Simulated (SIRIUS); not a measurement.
**Energy of PbS along an even scaling of the cell**

System: PbS (2 atoms in the cell).
Method: Kohn-Sham DFT of a periodic cell, PBEsol, dojo-sr-pbesol-0.4.1-standard, no spin polarisation (SIRIUS 7.12.0).

The 7 runs differ only in the geometry, by an even scaling of the cell at fixed fractional positions. The structure derives from a Materials Project entry.

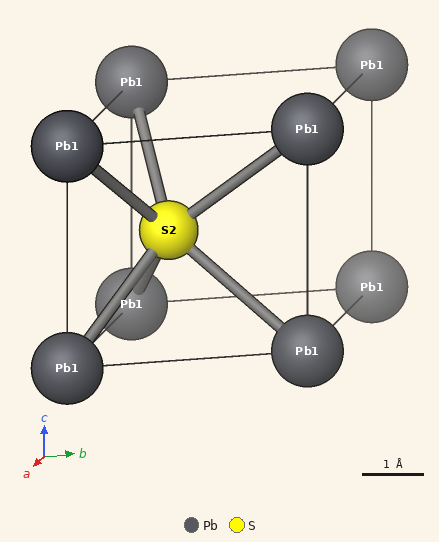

Figure 1. The structure of run 4 (ball-and-stick view of the cell of the calculation, seen slightly off an axis; atoms are numbered from 1 in the order of the input). An atom can appear more than once, as a periodic image.

**Input of run 4**
```
{
  "control": {
    "processing_unit": "cpu",
    "verbosity": 2,
    "num_bands_to_print": 17,
    "print_forces": true,
    "print_stress": true
  },
  "parameters": {
    "electronic_structure_method": "pseudopotential",
    "xc_functionals": ["XC_GGA_X_PBE_SOL", "XC_GGA_C_PBE_SOL"],
    "gk_cutoff": 7.5,
    "pw_cutoff": 15.0,
    "ngridk": [8, 8, 7],
    "shiftk": [0, 0, 0],
    "smearing": "fermi_dirac",
    "smearing_width": 0.0018374661,
    "num_bands": 17,
    "num_mag_dims": 0,
    "num_dft_iter": 100,
    "energy_tol": 1e-08,
    "density_tol": 1e-06
  },
  "iterative_solver": {
    "type": "davidson",
    "min_tolerance": 1e-10
  },
  "mixer": {
    "type": "anderson",
    "beta": 0.7,
    "max_history": 8
  },
  "settings": {
    "tol_ne": 1e-10,
    "pseudo_grid_cutoff": 6.5
  },
  "unit_cell": {
    "lattice_vectors": [
      [1.0, 0.0, 0.0],
      [-0.499999999988, 0.866025403789, 0.0],
      [0.0, 0.0, 0.926270666]
    ],
    "lattice_vectors_scale": 7.7284085604,
    "atom_coordinate_units": "lattice",
    "atom_types": ["Pb", "S"],
    "atom_files": {
      "Pb": "Pb.json",
      "S": "S.json"
    },
    "atoms": {
      "Pb": [
        [0.0, 0.0, 0.0]
      ],
      "S": [
        [0.6666666667, 0.3333333333, 0.5]
      ]
    }
  }
}
```

Command:
```bash
upf_to_json Pb.upf
upf_to_json S.upf
OMP_NUM_THREADS=1 sirius.scf --input=sirius.json --output=out.json --task=0
```

Run 2 has the same physical settings and fractional positions; its lattice vectors (Å) are:
```
   4.034425    0.000000    0.000000
  -2.017212    3.493914    0.000000
   0.000000    0.000000    3.736969
```

**Results, with one run withheld**

```csv
run,volume per atom (Å³),"free energy per atom, from the lowest run given (meV)",pressure (GPa),gap on the mesh (eV)
1,25.789,0.00,0.35,0.00
2,26.338,?,?,?
3,26.887,5.29,−1.81,0.05
4,27.435,13.05,−2.72,0.13
5,27.984,23.81,−3.56,0.21
6,28.533,37.32,−4.32,0.28
7,29.082,53.32,−5.02,0.35
```

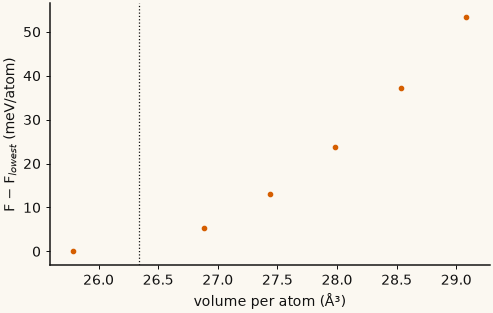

Figure 2. Free energy per atom of the runs given; the dotted line marks run 2.

Estimate the energy of run 2 from the others.

A cubic polynomial in V^(−2/3) (the Birch–Murnaghan form), fitted to the 6 runs given, misses them by at most 0.01 meV per atom. With x = V^(−2/3) − 0.10954 Å⁻², it reads F = 15.662 − 6957.4 x + 7.7291e+05 x² − 1.7041e+06 x³ (meV per atom). At run 2 it gives 0.83 meV per atom, and the run itself gives 0.80. The slope of the fit gives a pressure −dF/dV of −0.79 GPa there, and the run prints −0.80 GPa. The fit has its minimum at 25.943 Å³ per atom, where V d²F/dV² gives 53.6 GPa. Cell shape and fractional positions are held, so this is the stiffness under even scaling; the relaxed bulk modulus wasn't computed. The gap on the mesh lies between 0.00 eV (run 1) and 0.35 eV (run 7); run 2 has 0.00 eV. These are gaps of this functional on this mesh, which can miss the band edges; they aren't the measured gap.

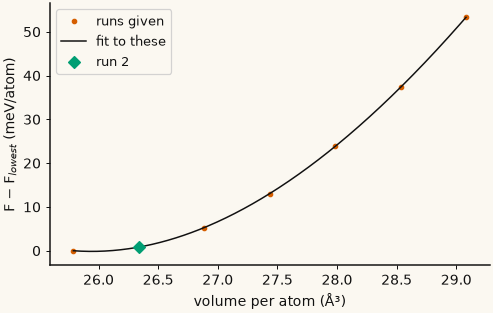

Figure 3. The fit and the withheld run.

**Some lines of the output (run 2)**
```
[...]
[find] Efermi                         :       0.30418022
[find] Total energy                   :     -81.31660074 (Ha),    -162.63320147 (Ry)
[find] Free energy (E-TS)             :     -81.31669637 (Ha),    -162.63339274 (Ry)
[find] Efermi                         :       0.30418118
[find] Total energy                   :     -81.31660077 (Ha),    -162.63320154 (Ry)
[find] Free energy (E-TS)             :     -81.31669640 (Ha),    -162.63339279 (Ry)
[find] Efermi                         :       0.30418429
[find] Total energy                   :     -81.31660078 (Ha),    -162.63320157 (Ry)
[find] Free energy (E-TS)             :     -81.31669640 (Ha),    -162.63339281 (Ry)
[find] Efermi                         :       0.30418442
[find] Total energy                   :     -81.31660079 (Ha),    -162.63320157 (Ry)
[find] Free energy (E-TS)             :     -81.31669641 (Ha),    -162.63339281 (Ry)
[find] Free energy (E-TS)             :     -81.31669641 (Ha),    -162.63339282 (Ry)
[find] Efermi                         :       0.30418445
```

Notes: Spin–orbit coupling is left out, which matters for Pb.

Run times: 7 timed runs behind this (PBEsol single point; inputs of 2 atoms) took 19 to 22 s of wall time each (median 20 s), on one thread of AMD EPYC 9R45 (Zen 5). The hosts were shared with other jobs, which can slow a run.
